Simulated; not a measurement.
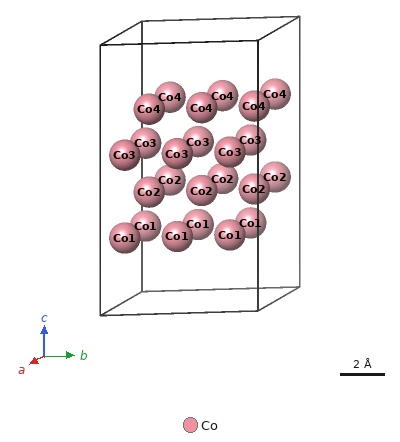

Figure 1. The structure as given in the input (spheres-only view of the 2 × 3 repeat of the cell, with the vacuum cut short, seen slightly off an axis; atoms are numbered from 1 in the order of the input). An atom can appear more than once, as a periodic image.

Geometry relaxation, with input and output: Co (part 1 of 3)

Co (slab, 4 atoms in the cell), computed with DFT PBEsol, scalar-relativistic, plane waves, PAW, spin-polarised.

The structure derives from an entry of the Crystallography Open Database. The input holds or restrains some coordinates. It belongs to a series of runs on one base structure; here: clean slab, lower half held. Figures and captions count atoms from 1; the log counts them from 0 in places.

## Input file
```yaml
crystal:
  lattice:
    - [2.4564222948, 0.0, 0.0]
    - [-1.2282111474, 2.1273241097, 0.0]
    - [0.0, 0.0, 22.9541203994]
  atoms:
    - { symbol: Co, position: [0.6666666667, 0.3333333333, 0.3703038867], spin: 1.8 }
    - { symbol: Co, position: [0.3333333333, 0.6666666667, 0.4567679622], spin: 1.8 }
    - { symbol: Co, position: [0.6666666667, 0.3333333333, 0.5432320378], spin: 1.8 }
    - { symbol: Co, position: [0.3333333333, 0.6666666667, 0.6296961133], spin: 1.8 }
basis:
  ecutwfc: 420
kpoints:
  mp_grid: { grid: [12, 12, 1] }
hamiltonian:
  xc: pbesol
scf:
  occupations: { method: gaussian, width: 0.1 }
output:
  forces: true
  eigenvalues: true
  populations: true
  write_density: true
  write_potential: true
  elf: true
  volumetric_format: npy
magnetization:
  spin_polarized: true
relax:
  adjacent_minimum: "off"
  f_tol: 0.03
  max_steps: 70
  constraints: [{ sites: [0, 1] }]
efield:
  axis: 3
  dipole_correction: true
  ramp_width: 0.04
```

Launch command:
```bash
dft run input.yaml --threads 2 --pin off --max-ram 5120MiB --backend cpu --events-out ev --progress --plain --runs-dir out
```

## What the program printed
```
Engine: dft, x86_64-unknown-linux-gnu
Pseudopotentials: kind: paw
Pseudopotential: Co, paw, valence charge 17, recommended cutoff 420 eV (normal), Co.paw
Functional definition: PBEsol
  exchange = pbesol_x
  correlation = pbesol_c
Crystal: 4 atoms, lattice volume = 119.949 Å³
Basis set: ecut = 420 eV, 2255 PW (Γ), exchange–correlation on 36×36×320 points (8 copies of the dense FFT grid, shifted against one another)
Bands: 46, of which v1, the nominal top of the filled ones, is band 34 counted from 1 (33 counted from 0)
Symmetry: 6 space group operations
k-points: 19 of 144 (time reversal used)
Non-local potential: Co, projectors of the file, l = 0: 3, l = 1: 2, l = 2: 3, l = 3: 1
PAW form: soft (Blöchl's): semilocal exchange-correlation on the pseudo side does not see the compensation charge
PAW frozen core: Co, regenerated for the run's functional, and the local potential with it (the file was generated under x = pbe(κ = 0.804, μ = 0.2195149727645171), c = pbe(β = 0.06672455060314922))
PAW one-centre angular grid: Co, 590 points (default); XC on 64 Gauss nodes
Initial density: superposition of atomic densities (neutral atoms: chi_scale 0, normalization atom)
Starting moments: Σ|m| = 7.2 μB on 4 of 4 sites
Initial wavefunctions: pseudopotential atomic-orbital guess
Functional: x = pbesol(κ = 0.804, μ = 0.12345679012345678), c = pbesol(β = 0.046)
SCF iter   1: F=—  HF=-20369.065931 eV  |F-HF|=—  |Δ(HF+E_count)|=         —  Δρ=5.77e-2 (↑1.97e-2 ↓5.77e-2)  dr2=6.97e0  dr2_m=4.90e-1  M=6.936 μB ∫|m|=7.162 μB  β_m=1.00  ethr=3.10e-3  p=0.000 e·Å  D=1.67e-13 V/Å  ΔV_dip=-0.00 eV  dr2_dipole=2.13e-7  V_vac-E_F(+/−)=7.64/7.64 eV  ⟨swp⟩=11.5  Hψ=9645  notcnv=0  defer=26
Mixer restart at iter 1: flushing history
efield: sawtooth ramp at fractional position 0.9800 (placed from the atoms, in the widest stretch of the axis that holds none; the zero of the levels goes with the place), width 0.0400; the density the first Hamiltonian is built on has a dipole p = 0.000 e·Å; the dipole correction subtracts the counter field D = 1.67e-13 V/Å, which shifts the + side's vacuum level by -0.00 eV against the − side's; the planar-averaged density in the ramp window peaks in size at 1.2e-5 e/Å³
preconditioner: auto → LDOS  [metal: Δε(μ)=0.033 eV  Ē_g=7.924 eV  σ=0.100 eV  W_gap=0.18  n_scr=18 (ndim 8)  ℏωp=20.3 eV  f_vac=0.587  D(μ)=2.88/eV (n_scr^D=14)]
spin=Collinear: LDOS preconditioning applied to the charge; magnetization (m = ρ↑ − ρ↓) channel mixes plain (no charge-response kernel on spin).
SCF iter   2: F=—  HF=-20367.432181 eV  |F-HF|=—  |Δ(HF+E_count)|=    1.63e0  Δρ=1.43e-2 (↑1.43e-2 ↓7.10e-3)  dr2=4.54e-1  dr2_m=6.88e-2  M=6.944 μB ∫|m|=7.409 μB  β_m=0.32  ethr=3.10e-3  p=-0.000 e·Å  D=-1.52e-6 V/Å  ΔV_dip=0.00 eV  dr2_dipole=5.24e-8  V_vac-E_F(+/−)=6.67/6.67 eV  ⟨swp⟩=3.1  Hψ=3743  notcnv=0  defer=153
density mixer auto → msr1: a metal under ldos (density of states about μ 3.02 of a free-electron gas's, 18 screened modes)
SCF iter   3: F=—  HF=-20368.706693 eV  |F-HF|=—  |Δ(HF+E_count)|=    1.27e0  Δρ=6.67e-3 (↑6.67e-3 ↓5.78e-3)  dr2=1.04e-1  dr2_m=2.88e-2  M=6.940 μB ∫|m|=7.409 μB  β_m=0.50  ethr=6.68e-4  p=-0.000 e·Å  D=-7.23e-6 V/Å  ΔV_dip=0.00 eV  dr2_dipole=1.12e-9  V_vac-E_F(+/−)=6.10/6.10 eV  ⟨swp⟩=2.9  Hψ=3181  notcnv=0  defer=158
SCF iter   4: F=—  HF=-20370.021110 eV  |F-HF|=—  |Δ(HF+E_count)|=         —  Δρ=3.78e-3 (↑3.78e-3 ↓3.08e-3)  dr2=4.53e-2  dr2_m=1.26e-3  M=6.885 μB ∫|m|=7.395 μB  β_m=0.50  ethr=1.53e-4  p=-0.000 e·Å  D=-1.43e-6 V/Å  ΔV_dip=0.00 eV  dr2_dipole=4.80e-9  V_vac-E_F(+/−)=5.45/5.45 eV  ⟨swp⟩=3.1  Hψ=3533  notcnv=0  defer=158
SCF iter   5: F=—  HF=-20370.209432 eV  |F-HF|=—  |Δ(HF+E_count)|=   1.88e-1  Δρ=2.78e-3 (↑1.92e-3 ↓2.78e-3)  dr2=1.72e-2  dr2_m=1.02e-3  M=6.825 μB ∫|m|=7.342 μB  β_m=0.75  ethr=6.66e-5  p=0.000 e·Å  D=3.88e-6 V/Å  ΔV_dip=-0.00 eV  dr2_dipole=2.30e-9  V_vac-E_F(+/−)=5.32/5.32 eV  ⟨swp⟩=2.2  Hψ=3073  notcnv=0  defer=159
SCF iter   6: F=—  HF=-20370.281685 eV  |F-HF|=—  |Δ(HF+E_count)|=   7.23e-2  Δρ=1.75e-3 (↑1.04e-3 ↓1.75e-3)  dr2=4.71e-3  dr2_m=7.78e-4  M=6.750 μB ∫|m|=7.290 μB  β_m=0.87  ethr=2.52e-5  p=-0.000 e·Å  D=-1.65e-7 V/Å  ΔV_dip=0.00 eV  dr2_dipole=1.06e-9  V_vac-E_F(+/−)=5.20/5.20 eV  ⟨swp⟩=2.6  Hψ=3464  notcnv=0  defer=160
SCF iter   7: F=—  HF=-20370.287769 eV  |F-HF|=—  |Δ(HF+E_count)|=   6.08e-3  Δρ=1.24e-3 (↑1.24e-3 ↓1.15e-3)  dr2=5.16e-3  dr2_m=7.17e-5  M=6.719 μB ∫|m|=7.273 μB  β_m=0.68  ethr=6.93e-6  p=0.000 e·Å  D=5.62e-6 V/Å  ΔV_dip=-0.00 eV  dr2_dipole=1.14e-8  V_vac-E_F(+/−)=5.17/5.17 eV  ⟨swp⟩=2.6  Hψ=3424  notcnv=0  defer=161
SCF iter   8: F=—  HF=-20370.286852 eV  |F-HF|=—  |Δ(HF+E_count)|=   9.18e-4  Δρ=2.27e-4 (↑1.48e-4 ↓2.27e-4)  dr2=6.41e-5  dr2_m=1.68e-5  M=6.716 μB ∫|m|=7.272 μB  β_m=0.66  ethr=6.93e-6  p=0.000 e·Å  D=3.96e-7 V/Å  ΔV_dip=-0.00 eV  dr2_dipole=6.48e-12  V_vac-E_F(+/−)=5.16/5.16 eV  ⟨swp⟩=2.4  Hψ=2931  notcnv=0  defer=162
SCF iter   9: F=—  HF=-20370.286903 eV  |F-HF|=—  |Δ(HF+E_count)|=   5.10e-5  Δρ=5.73e-5 (↑5.73e-5 ↓5.51e-5)  dr2=6.92e-6  dr2_m=2.89e-6  M=6.713 μB ∫|m|=7.272 μB  β_m=0.70  ethr=9.42e-8  p=-0.000 e·Å  D=-9.33e-8 V/Å  ΔV_dip=0.00 eV  dr2_dipole=2.22e-14  V_vac-E_F(+/−)=5.16/5.16 eV  ⟨swp⟩=2.9  Hψ=3033  notcnv=0  defer=162
SCF iter  10: F=-20370.286913 eV  HF=-20370.286921 eV  |F-HF|=7.98e-6  |Δ(HF+E_count)|=   1.79e-5  Δρ=6.82e-5 (↑2.66e-5 ↓6.82e-5)  dr2=9.80e-6  dr2_m=7.55e-7  M=6.711 μB ∫|m|=7.272 μB  ethr=1.02e-8  p=0.000 e·Å  D=1.05e-7 V/Å  ΔV_dip=-0.00 eV  dr2_dipole=4.84e-11  V_vac-E_F(+/−)=5.15/5.15 eV  ⟨swp⟩=19.9  Hψ=18384  notcnv=0
SCF 1 converged in 10 iterations: F = -20370.286913 eV  dr2 = 9.80e-6
  greatest PAW one-centre occupation: 1.002 electrons in one spin orbital (limit 2), on the Co atom at site 0 (counted from 0), in its partial waves of l = 1
relax step   1: F+E_penalty+E_count = -20370.28691289 eV  Δ(F+E_penalty+E_count) = +0.000e0 eV  max|allowed force component| = 6.143e-1 eV/Å  Δτ_max = 0.0000 Å  (10 SCF iters, dr2 threshold 2.25e-5 eV, accepted)
Initial density: handed on by an earlier stage of this run
Starting moments: Σ|m| = 7.2 μB on 4 of 4 sites; this step starts from the density that it was given
Initial wavefunctions: those handed on with the density
iter 1 solved again at ethr=6.20e-6 eV; its pass at ethr=3.10e-3 eV (dr2=4.21e-3 eV) is discarded
SCF iter   1: F=—  HF=-20370.298091 eV  |F-HF|=—  |Δ(HF+E_count)|=         —  Δρ=1.33e-3 (↑9.81e-4 ↓1.33e-3)  dr2=3.84e-3  dr2_m=1.03e-3  M=6.721 μB ∫|m|=7.276 μB  β_m=1.00  ethr=6.20e-6  p=-0.000 e·Å  D=-1.47e-6 V/Å  ΔV_dip=0.00 eV  dr2_dipole=2.45e-4  V_vac-E_F(+/−)=5.15/5.15 eV  ⟨swp⟩=2.4  Hψ=5205  notcnv=0  defer=167
efield: sawtooth ramp at fractional position 0.9800 (handed on by an earlier solve), width 0.0400; the density the first Hamiltonian is built on has a dipole p = -0.000 e·Å; the dipole correction subtracts the counter field D = -1.47e-6 V/Å, which shifts the + side's vacuum level by +0.00 eV against the − side's; the planar-averaged density in the ramp window peaks in size at 7.4e-6 e/Å³
preconditioner: auto → LDOS  [metal: Δε(μ)=0.013 eV  Ē_g=7.574 eV  σ=0.100 eV  W_gap=0.07  n_scr=12 (ndim 8)  ℏωp=20.3 eV  f_vac=0.596  D(μ)=3.80/eV (n_scr^D=16)]
spin=Collinear: LDOS preconditioning applied to the charge; magnetization (m = ρ↑ − ρ↓) channel mixes plain (no charge-response kernel on spin).
SCF iter   2: F=—  HF=-20370.297368 eV  |F-HF|=—  |Δ(HF+E_count)|=   7.23e-4  Δρ=2.85e-4 (↑2.47e-4 ↓2.85e-4)  dr2=8.49e-4  dr2_m=3.79e-6  M=6.721 μB ∫|m|=7.276 μB  β_m=0.32  ethr=5.64e-6  p=0.000 e·Å  D=5.76e-4 V/Å  ΔV_dip=-0.01 eV  dr2_dipole=3.04e-4  V_vac-E_F(+/−)=5.14/5.15 eV  ⟨swp⟩=2.0  Hψ=2298  notcnv=0  defer=167
density mixer auto → msr1: a metal under ldos (density of states about μ 2.82 of a free-electron gas's, 18 screened modes)
SCF iter   3: F=—  HF=-20370.297370 eV  |F-HF|=—  |Δ(HF+E_count)|=   2.55e-6  Δρ=2.36e-4 (↑2.36e-4 ↓1.41e-4)  dr2=2.93e-4  dr2_m=1.14e-5  M=6.720 μB ∫|m|=7.276 μB  β_m=0.45  ethr=1.25e-6  p=0.001 e·Å  D=8.52e-4 V/Å  ΔV_dip=-0.02 eV  dr2_dipole=9.17e-5  V_vac-E_F(+/−)=5.13/5.15 eV  ⟨swp⟩=1.9  Hψ=2140  notcnv=0  defer=167
SCF iter   4: F=—  HF=-20370.297426 eV  |F-HF|=—  |Δ(HF+E_count)|=   5.56e-5  Δρ=1.20e-4 (↑1.19e-4 ↓1.20e-4)  dr2=1.61e-4  dr2_m=1.15e-5  M=6.719 μB ∫|m|=7.275 μB  β_m=0.54  ethr=4.30e-7  p=0.001 e·Å  D=7.79e-4 V/Å  ΔV_dip=-0.02 eV  dr2_dipole=5.95e-5  V_vac-E_F(+/−)=5.14/5.15 eV  ⟨swp⟩=1.7  Hψ=2129  notcnv=0  defer=167
SCF iter   5: F=—  HF=-20370.297456 eV  |F-HF|=—  |Δ(HF+E_count)|=   3.02e-5  Δρ=1.29e-4 (↑1.29e-4 ↓8.83e-5)  dr2=2.27e-6  dr2_m=1.23e-5  M=6.718 μB ∫|m|=7.275 μB  β_m=0.77  ethr=2.37e-7  p=0.001 e·Å  D=8.30e-4 V/Å  ΔV_dip=-0.02 eV  dr2_dipole=4.02e-8  V_vac-E_F(+/−)=5.14/5.16 eV  ⟨swp⟩=2.4  Hψ=2505  notcnv=0  defer=167
SCF iter   6: F=—  HF=-20370.297468 eV  |F-HF|=—  |Δ(HF+E_count)|=   1.21e-5  Δρ=8.29e-5 (↑8.29e-5 ↓3.44e-5)  dr2=1.01e-5  dr2_m=1.08e-6  M=6.717 μB ∫|m|=7.274 μB  β_m=0.67  ethr=3.34e-9  p=0.001 e·Å  D=8.66e-4 V/Å  ΔV_dip=-0.02 eV  dr2_dipole=4.48e-8  V_vac-E_F(+/−)=5.14/5.16 eV  ⟨swp⟩=3.0  Hψ=3755  notcnv=0  defer=167
SCF iter   7: F=—  HF=-20370.297466 eV  |F-HF|=—  |Δ(HF+E_count)|=   2.32e-6  Δρ=8.45e-5 (↑3.24e-5 ↓8.45e-5)  dr2=2.90e-5  dr2_m=1.02e-6  M=6.717 μB ∫|m|=7.274 μB  β_m=0.60  ethr=3.34e-9  p=0.001 e·Å  D=8.61e-4 V/Å  ΔV_dip=-0.02 eV  dr2_dipole=4.11e-6  V_vac-E_F(+/−)=5.14/5.16 eV  ⟨swp⟩=2.6  Hψ=3074  notcnv=0  defer=167
SCF iter   8: F=-20370.297456 eV  HF=-20370.297466 eV  |F-HF|=9.27e-6  |Δ(HF+E_count)|=   3.89e-7  Δρ=4.51e-5 (↑1.11e-5 ↓4.51e-5)  dr2=8.43e-6  dr2_m=3.47e-7  M=6.717 μB ∫|m|=7.274 μB  ethr=3.34e-9  p=0.001 e·Å  D=8.49e-4 V/Å  ΔV_dip=-0.02 eV  dr2_dipole=1.31e-6  V_vac-E_F(+/−)=5.14/5.16 eV  ⟨swp⟩=17.5  Hψ=15744  notcnv=0
SCF 2 converged in 8 iterations: F = -20370.297456 eV  dr2 = 8.43e-6
  greatest PAW one-centre occupation: 1.002 electrons in one spin orbital (limit 2), on the Co atom at site 3 (counted from 0), in its partial waves of l = 1
relax step   2: F+E_penalty+E_count = -20370.29745623 eV  Δ(F+E_penalty+E_count) = -1.054e-2 eV  max|allowed force component| = 4.136e-1 eV/Å  Δτ_max = 0.0137 Å  (8 SCF iters, dr2 threshold 2.36e-5 eV, accepted)
SCF iter   1: F=—  HF=-20370.307339 eV  |F-HF|=—  |Δ(HF+E_count)|=         —  Δρ=2.70e-3 (↑1.99e-3 ↓2.70e-3)  dr2=1.63e-2  dr2_m=5.02e-3  M=6.735 μB ∫|m|=7.281 μB  β_m=1.00  ethr=2.42e-4  p=0.001 e·Å  D=8.46e-4 V/Å  ΔV_dip=-0.02 eV  dr2_dipole=1.52e-4  V_vac-E_F(+/−)=5.13/5.15 eV  ⟨swp⟩=4.0  Hψ=3740  notcnv=0  defer=167
efield: sawtooth ramp at fractional position 0.9800 (handed on by an earlier solve), width 0.0400; the density the first Hamiltonian is built on has a dipole p = 0.001 e·Å; the dipole correction subtracts the counter field D = 8.46e-4 V/Å, which shifts the + side's vacuum level by -0.02 eV against the − side's; the planar-averaged density in the ramp window peaks in size at 1.1e-5 e/Å³
preconditioner: auto → LDOS  [metal: Δε(μ)=0.030 eV  Ē_g=7.590 eV  σ=0.100 eV  W_gap=0.17  n_scr=18 (ndim 8)  ℏωp=20.3 eV  f_vac=0.598  D(μ)=3.49/eV (n_scr^D=16)]
spin=Collinear: LDOS preconditioning applied to the charge; magnetization (m = ρ↑ − ρ↓) channel mixes plain (no charge-response kernel on spin).
SCF iter   2: F=—  HF=-20370.304789 eV  |F-HF|=—  |Δ(HF+E_count)|=   2.55e-3  Δρ=6.36e-4 (↑5.52e-4 ↓6.36e-4)  dr2=1.53e-3  dr2_m=7.95e-6  M=6.734 μB ∫|m|=7.281 μB  β_m=0.32  ethr=2.40e-5  p=0.001 e·Å  D=1.71e-3 V/Å  ΔV_dip=-0.04 eV  dr2_dipole=1.12e-5  V_vac-E_F(+/−)=5.12/5.16 eV  ⟨swp⟩=2.0  Hψ=2646  notcnv=0  defer=166
density mixer auto → msr1: a metal under ldos (density of states about μ 2.79 of a free-electron gas's, 18 screened modes)
SCF iter   3: F=—  HF=-20370.304854 eV  |F-HF|=—  |Δ(HF+E_count)|=   6.43e-5  Δρ=4.36e-4 (↑4.36e-4 ↓2.45e-4)  dr2=1.69e-4  dr2_m=5.20e-5  M=6.734 μB ∫|m|=7.281 μB  β_m=0.47  ethr=2.25e-6  p=0.001 e·Å  D=2.07e-3 V/Å  ΔV_dip=-0.05 eV  dr2_dipole=4.17e-7  V_vac-E_F(+/−)=5.11/5.16 eV  ⟨swp⟩=2.1  Hψ=2459  notcnv=0  defer=166
SCF iter   4: F=—  HF=-20370.305122 eV  |F-HF|=—  |Δ(HF+E_count)|=   2.68e-4  Δρ=1.88e-4 (↑1.35e-4 ↓1.88e-4)  dr2=6.83e-5  dr2_m=8.36e-6  M=6.733 μB ∫|m|=7.281 μB  β_m=0.51  ethr=2.49e-7  p=0.001 e·Å  D=2.07e-3 V/Å  ΔV_dip=-0.05 eV  dr2_dipole=1.00e-5  V_vac-E_F(+/−)=5.12/5.16 eV  ⟨swp⟩=2.1  Hψ=3049  notcnv=0  defer=166
SCF iter   5: F=—  HF=-20370.305189 eV  |F-HF|=—  |Δ(HF+E_count)|=   6.68e-5  Δρ=1.21e-4 (↑8.96e-5 ↓1.21e-4)  dr2=5.80e-6  dr2_m=1.01e-5  M=6.732 μB ∫|m|=7.281 μB  β_m=0.75  ethr=1.00e-7  p=0.001 e·Å  D=2.19e-3 V/Å  ΔV_dip=-0.05 eV  dr2_dipole=3.73e-8  V_vac-E_F(+/−)=5.12/5.17 eV  ⟨swp⟩=2.6  Hψ=3281  notcnv=0  defer=166
SCF iter   6: F=—  HF=-20370.305210 eV  |F-HF|=—  |Δ(HF+E_count)|=   2.18e-5  Δρ=1.11e-4 (↑5.90e-5 ↓1.11e-4)  dr2=1.45e-5  dr2_m=3.72e-6  M=6.733 μB ∫|m|=7.281 μB  β_m=0.84  ethr=8.53e-9  p=0.001 e·Å  D=2.20e-3 V/Å  ΔV_dip=-0.05 eV  dr2_dipole=2.05e-7  V_vac-E_F(+/−)=5.12/5.17 eV  ⟨swp⟩=2.7  Hψ=3361  notcnv=0  defer=166
SCF iter   7: F=—  HF=-20370.305212 eV  |F-HF|=—  |Δ(HF+E_count)|=   1.79e-6  Δρ=7.80e-5 (↑6.87e-5 ↓7.80e-5)  dr2=1.36e-5  dr2_m=2.88e-7  M=6.732 μB ∫|m|=7.280 μB  β_m=0.68  ethr=8.53e-9  p=0.002 e·Å  D=2.32e-3 V/Å  ΔV_dip=-0.05 eV  dr2_dipole=1.15e-7  V_vac-E_F(+/−)=5.11/5.17 eV  ⟨swp⟩=2.9  Hψ=3319  notcnv=0  defer=166
SCF iter   8: F=-20370.305207 eV  HF=-20370.305209 eV  |F-HF|=1.62e-6  |Δ(HF+E_count)|=   3.26e-6  Δρ=2.35e-5 (↑1.38e-5 ↓2.35e-5)  dr2=1.81e-6  dr2_m=4.74e-8  M=6.732 μB ∫|m|=7.281 μB  ethr=8.53e-9  p=0.002 e·Å  D=2.34e-3 V/Å  ΔV_dip=-0.05 eV  dr2_dipole=1.27e-7  V_vac-E_F(+/−)=5.11/5.17 eV  ⟨swp⟩=18.7  Hψ=17516  notcnv=0
SCF 3 converged in 8 iterations: F = -20370.305207 eV  dr2 = 1.81e-6
relax step   3: F+E_penalty+E_count = -20370.30520732 eV  Δ(F+E_penalty+E_count) = -7.751e-3 eV  max|allowed force component| = 3.681e-2 eV/Å  Δτ_max = 0.0349 Å  (8 SCF iters, dr2 threshold 1.07e-5 eV, accepted)
```

A run of the PBEsol relaxation behind this (4 atoms in its input) took 65 s of wall time on 2 threads of Intel Xeon Platinum 8259CL (Skylake/Cascade Lake), with a peak memory of 0.54 GiB. The host was shared, and the program was a development build.
